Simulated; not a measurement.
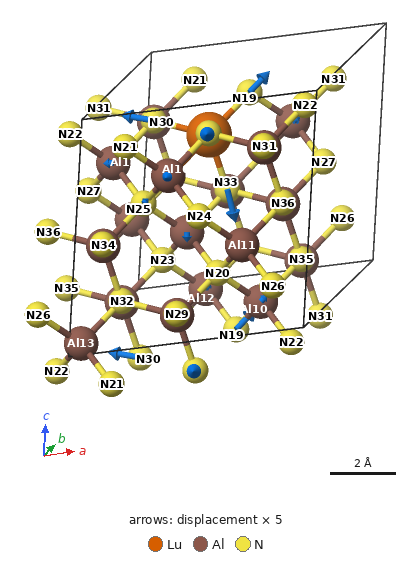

This is a relaxation of a defect cell of composition LuAl17N18. The starting structure is drawn; blue arrows show the displacements, 5 times their true length.

Style: ball-and-stick. Shown: the cell of the calculation (origin shifted), slightly off an axis.

These are results of DFT PBE, scalar-relativistic, plane waves, PAW, not measurements. Settings: plane-wave cutoff 420 eV; k-point mesh 2 × 2 × 2; occupations gaussian; smearing width 0.02 eV; mesh shifted by (0.5, 0.5, 0.5); no spin polarisation; atoms relaxed in a fixed cell; force threshold 0.03 eV/Å; at most 40 steps.

> Describe the change and its energy.

The energy falls by 2.465 eV per cell of the calculation in 4 accepted moves (5 points after the start). Largest force component: 6 eV/Å at the start, 0.0056 eV/Å at the end. The line search rejected the trial step at point 2 of the run, counted from 0. The largest moves, 0.22 Å, are those of N atoms. Largest moves by element: N 0.22 Å, Al 0.06 Å, Lu 0.04 Å. The cell doesn't change. Some distances before and after: Lu–N 1.915 → 2.150 Å, Lu–N 1.902 → 2.111 Å, Lu–N 3.103 → 3.016 Å, Al–N 1.902 → 1.855 Å. Bond angles that change, for instance: Lu–N–Al 110.7° → 105.4°, Lu–N–Al 108.2° → 102.9°, N–Al–N 110.7° → 105.4°.

Limits of the set-up: the periodic images lie only 7.4 Å apart, so the values are limited by the cell's size.

The PBE relaxation behind this (36 atoms in its input) needed 17 s of wall time on 8 threads of Arm Neoverse V1, with a peak memory of 0.68 GiB. The command was `dft run input.yaml --threads 8 --pin off --max-ram 16384MiB --backend cpu --events-out ev --progress --plain --runs-dir out`. The host was shared, and the program was a development build.
